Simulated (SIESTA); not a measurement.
# Energy of Ge along an even scaling of the cell

System: Ge (Imma, 2 atoms in the cell).
Method: Kohn-Sham DFT of a periodic cell, PBEsol, PseudoDojo 0.4 standard, converted to PSML, no spin polarisation (SIESTA 5.4.2).

The 7 runs differ only in the geometry, by an even scaling of the cell at fixed fractional positions. The structure derives from a Materials Project entry.

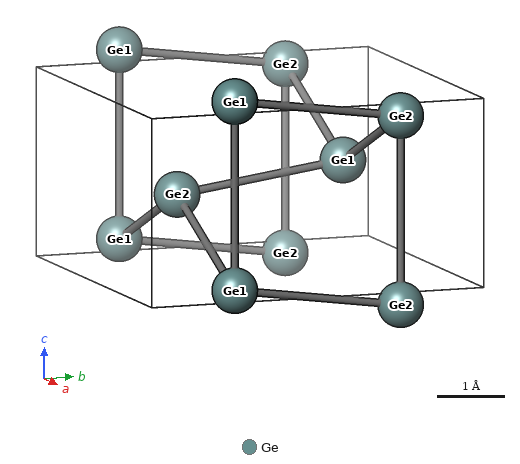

Figure 1. The structure of run 4 (ball-and-stick view of the cell 2 times as large as that of the calculation, set on its symmetry axes, seen slightly off an axis; atoms are numbered from 1 in the order of the input).

## Input of run 4
```
SystemName                      Ge
SystemLabel                     Ge
NumberOfSpecies                 1
NumberOfAtoms                   2
%block ChemicalSpeciesLabel
  1  32 Ge
%endblock ChemicalSpeciesLabel

LatticeConstant                 1.0 Ang
%block LatticeVectors
    -2.4958980000     2.6508630000     1.4369470000
     2.4958980000    -2.6508630000     1.4369470000
     2.4958980000     2.6508630000    -1.4369470000
%endblock LatticeVectors
AtomicCoordinatesFormat         Fractional
%block AtomicCoordinatesAndAtomicSpecies
     0.3140570000     0.0640570000     0.2500000000  1  Ge
     0.6859430000     0.9359430000     0.7500000000  1  Ge
%endblock AtomicCoordinatesAndAtomicSpecies

%block kgrid.MonkhorstPack
   11   0   0  0.0
    0  11   0  0.0
    0   0  11  0.0
%endblock kgrid.MonkhorstPack
XC.Functional                   GGA
XC.Authors                      PBEsol
PAO.BasisSize                   DZP
PAO.EnergyShift                 0.003 Ry
Mesh.Cutoff                     800 Ry
OccupationFunction              FD
ElectronicTemperature           0.05 eV
MaxSCFIterations                120
SCF.MustConverge                false
SCF.Mixer.Method                Pulay
SCF.Mixer.Weight                0.25
SCF.Mixer.History               8
SCF.DM.Tolerance                5.0e-05
SCF.H.Tolerance                 1.0e-03 eV
WriteForces                     true
Charge.Mulliken                 end
%block PAO.Basis
  Ge 4
  n=4 0 2
    5.960 0.000
  n=4 1 2
    8.130 0.000
  n=3 2 2
    3.189 0.000
  n=4 2 1
    8.130
%endblock PAO.Basis
```

Command:
```bash
siesta < Ge.fdf > Ge.out 2>&1
```

Lattice vectors (Å) and fractional positions of run 4:
```
  -2.495898    2.650863    1.436947
   2.495898   -2.650863    1.436947
   2.495898    2.650863   -1.436947
Ge  0.314057  0.064057  0.250000
Ge  0.685943  0.935943  0.750000
```

Run 6 differs from it as follows:
```diff
-    -2.4958980000     2.6508630000     1.4369470000
-     2.4958980000    -2.6508630000     1.4369470000
-     2.4958980000     2.6508630000    -1.4369470000
+    -2.5287425297     2.6857467767     1.4558563658
+     2.5287425297    -2.6857467767     1.4558563658
+     2.5287425297     2.6857467767    -1.4558563658
```

## Results, with one run withheld

| run | volume per atom (Å³) | free energy per atom, from the lowest run given (meV) | pressure (GPa) |
| --- | --- | --- | --- |
| 1 | 17.874 | 10.39 | 3.88 |
| 2 | 18.254 | 3.19 | 2.21 |
| 3 | 18.634 | 0.00 | 0.53 |
| 4 | 19.014 | 0.39 | −0.81 |
| 5 | 19.395 | 3.99 | −2.24 |
| 6 | 19.775 | ? | ? |
| 7 | 20.155 | 19.63 | −4.22 |

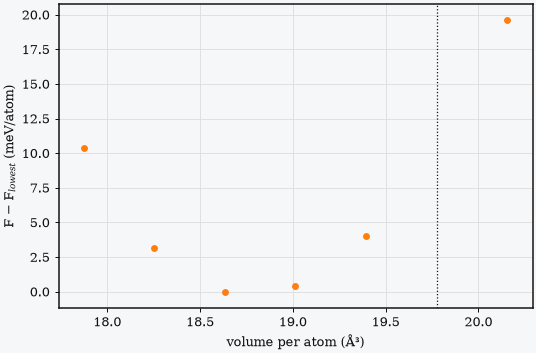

Figure 2. Free energy per atom of the runs given; the dotted line marks run 6.

Fit the runs given and predict run 6.

A cubic polynomial in V^(−2/3) (the Birch–Murnaghan form), fitted to the 6 runs given, misses them by at most 0.01 meV per atom. With x = V^(−2/3) − 0.14112 Å⁻², it reads F = −0.17667 − 394.07 x + 4.7091e+05 x² + 4.2217e+05 x³ (meV per atom). At run 6 it gives 10.51 meV per atom, and the run itself gives 10.71. The slope of the fit gives a pressure −dF/dV of −3.31 GPa there, and the run prints −3.30 GPa. The fit has its minimum at 18.780 Å³ per atom, where V d²F/dV² gives 71.6 GPa. Cell shape and fractional positions are held, so this is the stiffness under even scaling; the relaxed bulk modulus wasn't computed.

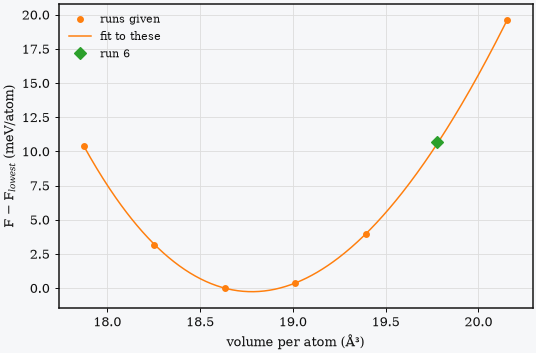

Figure 3. The fit and the withheld run.

## Some lines of the output (run 6)
```
[...]
outcell: Cell volume (Ang**3)        :     39.5502
stepf: Fermi-Dirac step function
siesta: Etot    =     -4853.401109
siesta: FreeEng =     -4853.408063
        iscf     Eharris(eV)        E_KS(eV)     FreeEng(eV)     dDmax    Ef(eV) dHmax(eV)
siesta: E_KS(eV) =            -4853.4522
siesta: E_KS - E_eggbox =     -4853.4522
siesta: Etot    =     -4853.452151
siesta: FreeEng =     -4853.459281
siesta:         Fermi =      -4.877293
siesta: Cell volume =         39.550156 Ang**3
    Orbital volume contribution        =           2.404863 eV
```

Notes: Points of doubt noted for this run: mulliken charges of long orbitals. With a small basis of atomic orbitals these values can differ much from converged plane-wave results.

Run times: 7 timed runs behind this (PBEsol single point; inputs of 2 atoms) took 3.4 to 4.2 min of wall time each (median 3.7 min), on one thread of AMD EPYC 7R43 (Zen 3). Launch command of the longest: `siesta Ge.fdf > Ge.out 2>&1`. The hosts were shared with other jobs, which can slow a run.
